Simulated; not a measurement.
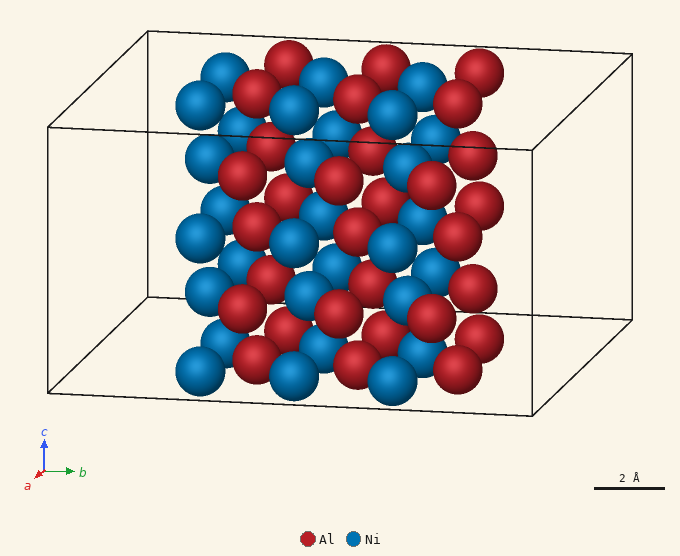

The structure as given in the input (spheres-only view of the 2 repeat of the cell, with the vacuum cut short, seen slightly off an axis). An atom can appear more than once, as a periodic image.

**Single-point calculation, with input and output: AlNi (part 1 of 2)**

- system: AlNi (24 atoms in the cell)
- method: DFT, PBE, plane waves, PAW, no spin polarisation

The structure derives from an entry of the Crystallography Open Database.

Input
```yaml
crystal:
  lattice:
    - [15.1, 0.0, 0.0]
    - [0.0, 16.5, 0.0]
    - [0.0, 0.0, 3.9268574405]
  atoms:
    - { symbol: Al, position: [0.2893701429, 0.7069700293, 0.0] }
    - { symbol: Al, position: [0.2912422157, 0.5403754263, 0.0] }
    - { symbol: Al, position: [0.2952427699, 0.3669433166, 0.0] }
    - { symbol: Al, position: [0.5667862983, 0.7244281686, 0.0] }
    - { symbol: Al, position: [0.5665653871, 0.5454854098, 0.0] }
    - { symbol: Al, position: [0.5627484737, 0.3641450292, 0.0] }
    - { symbol: Al, position: [0.4332137017, 0.7244281686, 0.5] }
    - { symbol: Al, position: [0.4334346129, 0.5454854098, 0.5] }
    - { symbol: Al, position: [0.4372515263, 0.3641450292, 0.5] }
    - { symbol: Al, position: [0.7106298571, 0.7069700293, 0.5] }
    - { symbol: Al, position: [0.7087577843, 0.5403754263, 0.5] }
    - { symbol: Al, position: [0.7047572301, 0.3669433166, 0.5] }
    - { symbol: Ni, position: [0.4354090854, 0.6350551297, 0.0] }
    - { symbol: Ni, position: [0.4356860968, 0.4581568073, 0.0] }
    - { symbol: Ni, position: [0.4311190231, 0.2809601619, 0.0] }
    - { symbol: Ni, position: [0.30797266, 0.6330664447, 0.5] }
    - { symbol: Ni, position: [0.309273826, 0.4565176202, 0.5] }
    - { symbol: Ni, position: [0.3128117223, 0.2878964564, 0.5] }
    - { symbol: Ni, position: [0.69202734, 0.6330664447, 0.0] }
    - { symbol: Ni, position: [0.690726174, 0.4565176202, 0.0] }
    - { symbol: Ni, position: [0.6871882777, 0.2878964564, 0.0] }
    - { symbol: Ni, position: [0.5645909146, 0.6350551297, 0.5] }
    - { symbol: Ni, position: [0.5643139032, 0.4581568073, 0.5] }
    - { symbol: Ni, position: [0.5688809769, 0.2809601619, 0.5] }
basis:
  ecutwfc: 420
kpoints:
  mp_grid: { grid: [1, 1, 13] }
hamiltonian:
  xc: pbe
scf:
  occupations: { method: gaussian, width: 0.05 }
  mixing:
    preconditioner: local_kerker
    algorithm: anderson
    beta: 0.7
    ndim: 16
output:
  forces: true
  eigenvalues: true
  stress: true
```

Run on 4 threads of Intel Xeon (Granite Rapids), 32 GiB of memory available, shared host.

Command:
```bash
dft run input.yaml --threads 4 --pin off --max-ram 11264MiB --backend cpu --events-out ev --progress --plain --runs-dir out
```

Output
```
Engine: dft, x86_64-unknown-linux-gnu
Pseudopotentials: kind: paw
Pseudopotential: Al, paw, valence charge 3, recommended cutoff 420 eV (normal), Al.paw
Pseudopotential: Ni, paw, valence charge 18, recommended cutoff 420 eV (normal), Ni.paw
Functional definition: PBE
  parameter kappa = 0.804
  parameter beta = 0.06672455060314922
  exchange = pbe_x(kappa = kappa, mu = beta*pi^2/3)
  correlation = pbe_c(beta = beta)
Crystal: 24 atoms, lattice volume = 978.377 Å³
Basis set: ecut = 420 eV, 19173 PW (Γ), exchange–correlation on 216×240×54 points (8 copies of the dense FFT grid, shifted against one another)
Bands: 152, of which v1, the nominal top of the filled ones, is band 126 counted from 1 (125 counted from 0)
Symmetry: 4 space group operations
Space group: Pma2 (ITA 28), of the structure as read, at distance tolerance 9.9e-5 Å
k-points: 7 of 13
Non-local potential: Al, projectors of the file, l = 0: 2, l = 1: 2, l = 2: 1
Non-local potential: Ni, projectors of the file, l = 0: 3, l = 1: 2, l = 2: 3, l = 3: 1
PAW form: soft (Blöchl's): semilocal exchange-correlation on the pseudo side does not see the compensation charge
PAW one-centre angular grid: Al, 110 points (default); XC on 64 Gauss nodes
PAW one-centre angular grid: Ni, 590 points (default); XC on 64 Gauss nodes
Initial density: superposition of atomic densities (neutral atoms: chi_scale 0, normalization atom), corrected by the library's trained network
Initial wavefunctions: pseudopotential atomic-orbital guess
Functional: x = pbe(κ = 0.804, μ = 0.2195149727645171), c = pbe(β = 0.06672455060314922)
SCF iter   1: F=—  HF=-76525.978904 eV  |F-HF|=—  |Δ(HF+E_count)|=         —  Δρ=9.35e-3  dr2=3.25e0  ethr=1.77e-3  ⟨swp⟩=9.1  Hψ=5102  notcnv=0  defer=29
SCF iter   2: F=—  HF=-76529.549734 eV  |F-HF|=—  |Δ(HF+E_count)|=    3.57e0  Δρ=9.84e-2  dr2=2.12e2  ethr=1.29e-3  ⟨swp⟩=2.1  Hψ=1736  notcnv=0  defer=119  κ⁻¹=1.0e0(r=1)
SCF iter   3: F=—  HF=-76526.122509 eV  |F-HF|=—  |Δ(HF+E_count)|=    3.43e0  Δρ=2.05e-2  dr2=3.57e0  ethr=1.29e-3  ⟨swp⟩=2.0  Hψ=1873  notcnv=0  defer=121  κ⁻¹=2.3e-2(r=2)
SCF iter   4: F=—  HF=-76525.885114 eV  |F-HF|=—  |Δ(HF+E_count)|=   2.37e-1  Δρ=6.70e-3  dr2=3.20e-1  ethr=1.29e-3  ⟨swp⟩=2.0  Hψ=1271  notcnv=0  defer=77  κ⁻¹=2.9e-3(r=3)
automatic band count: iteration 4 solves 146 bands in place of 152: the levels show a gap, and the empty bands left out lie too high to hold charge; the band table lists the bands solved (type scf.n_extra_bands for more)
SCF iter   5: F=—  HF=-76525.871828 eV  |F-HF|=—  |Δ(HF+E_count)|=   1.33e-2  Δρ=2.76e-3  dr2=6.60e-2  ethr=1.27e-4  ⟨swp⟩=4.6  Hψ=2286  notcnv=0  defer=87  κ⁻¹=5.3e-4(r=4)
automatic band count: iteration 5 solves 152 bands in place of 146: the levels no longer show a gap clear of their residuals, so the SCF keeps every band
SCF iter   6: F=—  HF=-76525.873189 eV  |F-HF|=—  |Δ(HF+E_count)|=   1.36e-3  Δρ=3.73e-3  dr2=1.22e-1  ethr=2.62e-5  ⟨swp⟩=2.0  Hψ=1732  notcnv=0  defer=121  κ⁻¹=1.6e-4(r=5)
SCF iter   7: F=—  HF=-76525.867909 eV  |F-HF|=—  |Δ(HF+E_count)|=   5.28e-3  Δρ=1.68e-3  dr2=2.79e-2  ethr=2.62e-5  ⟨swp⟩=2.0  Hψ=1281  notcnv=0  defer=121  κ⁻¹=7.5e-5(r=6)
SCF iter   8: F=—  HF=-76525.867388 eV  |F-HF|=—  |Δ(HF+E_count)|=   5.21e-4  Δρ=1.45e-3  dr2=2.13e-2  ethr=1.11e-5  ⟨swp⟩=2.0  Hψ=1369  notcnv=0  defer=121  κ⁻¹=2.6e-5(r=7)
SCF iter   9: F=—  HF=-76525.866442 eV  |F-HF|=—  |Δ(HF+E_count)|=   9.46e-4  Δρ=8.01e-4  dr2=6.92e-3  ethr=8.44e-6  ⟨swp⟩=1.7  Hψ=1030  notcnv=0  defer=121  κ⁻¹=1.6e-5(r=8)
SCF iter  10: F=—  HF=-76525.866314 eV  |F-HF|=—  |Δ(HF+E_count)|=   1.29e-4  Δρ=4.74e-4  dr2=2.22e-3  ethr=2.75e-6  ⟨swp⟩=2.0  Hψ=1096  notcnv=0  defer=121  κ⁻¹=5.1e-6(r=9)
SCF iter  11: F=—  HF=-76525.866216 eV  |F-HF|=—  |Δ(HF+E_count)|=   9.74e-5  Δρ=1.79e-4  dr2=2.81e-4  ethr=8.81e-7  ⟨swp⟩=2.0  Hψ=1225  notcnv=0  defer=121  κ⁻¹=1.3e-6(r=10)
SCF iter  12: F=—  HF=-76525.866210 eV  |F-HF|=—  |Δ(HF+E_count)|=   6.00e-6  Δρ=1.46e-4  dr2=1.94e-4  ethr=1.12e-7  ⟨swp⟩=2.0  Hψ=1406  notcnv=0  defer=121  κ⁻¹=3.4e-7(r=11)
SCF iter  13: F=—  HF=-76525.866204 eV  |F-HF|=—  |Δ(HF+E_count)|=   6.18e-6  Δρ=6.93e-5  dr2=4.35e-5  ethr=7.70e-8  ⟨swp⟩=2.0  Hψ=1198  notcnv=0  defer=121  κ⁻¹=2.2e-8(r=12)
SCF iter  14: F=—  HF=-76525.866611 eV  |F-HF|=—  |Δ(HF+E_count)|=   4.07e-4  Δρ=2.54e-5  dr2=6.03e-6  ethr=1.72e-8  ⟨swp⟩=2.0  Hψ=1294  notcnv=0  defer=121  κ⁻¹=2.3e-9(r=13)
SCF iter  15: F=—  HF=-76525.866611 eV  |F-HF|=—  |Δ(HF+E_count)|=   1.13e-7  Δρ=4.47e-6  dr2=2.09e-7  ethr=2.39e-9  ⟨swp⟩=2.1  Hψ=1296  notcnv=0  defer=121  κ⁻¹=2.3e-10(r=14)
SCF iter  16: F=—  HF=-76525.866611 eV  |F-HF|=—  |Δ(HF+E_count)|=   2.38e-8  Δρ=3.31e-6  dr2=1.24e-7  ethr=3.97e-11  ⟨swp⟩=19.1  Hψ=6121  notcnv=0  κ⁻¹=3.3e-11(r=15)
SCF iter  17: F=-76525.866611 eV  HF=-76525.866611 eV  |F-HF|=1.77e-8  |Δ(HF+E_count)|=   2.91e-9  Δρ=1.50e-6  dr2=1.97e-8  ethr=3.97e-11  ⟨swp⟩=5.3  Hψ=3483  notcnv=0
SCF 1 converged in 17 iterations: F = -76525.866611 eV  dr2 = 1.97e-8
  greatest PAW one-centre occupation: 1.001 electrons in one spin orbital (limit 2), on the Ni atom at site 17 (counted from 0), in its partial waves of l = 1
```

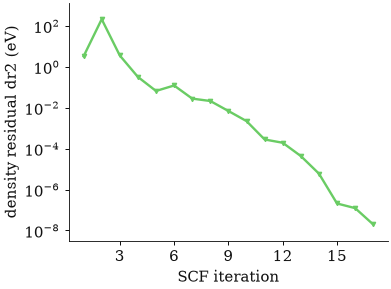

Convergence of the self-consistent field: density residual dr2 against the SCF iteration. The residual comes down, with one marked jump up, by a factor of about 70, at step 2.

```
SCF converged after 17 iterations
Stability not checked: this state was not tested for a lower state beside it, because the mixer in use, unlike msr1, does not test its closes by its own steps (another_mixer; see scf.mixing.algorithm and scf.lower_state_search)
Free energy (F): -76525.866611 eV
Harris-Foulkes:  -76525.866611 eV  (|F-HF|=1.77e-8)
Internal energy: -76525.853278 eV  (E = F + TS)
E sigma→0 (E₀):  -76525.859945 eV
Entropy (-TS):   -0.013333 eV (-0.556 meV/atom)
Fermi energy:    1.149853 eV
--- Per-component energies (eV) ---
  E_band       = -7170.351601
  E_kinetic    = 3701.049974
  E_local      = -195685.330571  (includes V_loc(G=0)·N_el)
  E_nonlocal   = 7799.029405
  E_hartree    = 92557.919078
  E_xc         = -1488.512798
  E_vxc        = -1650.635018  (∫ρ·V_xc dr)
  E_paw        = -25220.294501  (= ΣΔE_a)
  E_vpaw       = -6450.324255  (= ΣTr[D̂ρ^β])
  E_aug_tail   = 0.006184  (compensation charges beyond the density's cutoff)
  E_ewald      = 41810.279951
  E_smearing   = -0.013333  (= −TS)
  E_closure    = -0.000000  (closes the sum)
  Σ components = -76525.866611   (vs F -76525.866611, Δ=0.00e0)
--- Forces (eV/Å), atoms counted from 1 ---
  atom   1  Al    -0.00379006     0.00100361     0.00000000
  atom   2  Al    -0.00157027    -0.00380857     0.00000000
  atom   3  Al    -0.00079804    -0.00063966     0.00000000
  atom   4  Al    -0.00193669    -0.00356082     0.00000000
  atom   5  Al     0.00160545     0.00101670     0.00000000
  atom   6  Al    -0.00184029    -0.00114000     0.00000000
  atom   7  Al     0.00193669    -0.00356082     0.00000000
  atom   8  Al    -0.00160545     0.00101670     0.00000000
  atom   9  Al     0.00184029    -0.00114000     0.00000000
  atom  10  Al     0.00379006     0.00100361     0.00000000
  atom  11  Al     0.00157027    -0.00380857     0.00000000
  atom  12  Al     0.00079804    -0.00063966     0.00000000
  atom  13  Ni     0.00262088    -0.00019554     0.00000000
  atom  14  Ni     0.00471679     0.00138821     0.00000000
  atom  15  Ni    -0.00227036     0.00276795     0.00000000
  atom  16  Ni     0.00385863     0.00219807     0.00000000
  atom  17  Ni    -0.00395883    -0.00197851     0.00000000
  atom  18  Ni    -0.00214162     0.00300358     0.00000000
  atom  19  Ni    -0.00385863     0.00219807     0.00000000
  atom  20  Ni     0.00395883    -0.00197851     0.00000000
  atom  21  Ni     0.00214162     0.00300358     0.00000000
  atom  22  Ni    -0.00262088    -0.00019554     0.00000000
  atom  23  Ni    -0.00471679     0.00138821     0.00000000
  atom  24  Ni     0.00227036     0.00276795     0.00000000
  max |Σ_I F_I| component: 1.10e-4 eV/Å
--- Stress (GPa, compression-positive) ---
        0.006998       0.000000       0.000000
        0.000000      -0.013010       0.000000
        0.000000       0.000000       0.010188
  P = ⅓ Tr σ = 0.0014 GPa (0.014 kbar)
--- Band table (eV; the first three rows and the last of 7) ---
```

Cost: the run behind this (24 atoms in its input) took 26 s of wall time on 4 threads of Intel Xeon 6975P-C (Granite Rapids). The machine was shared with other jobs. The program was a development build.
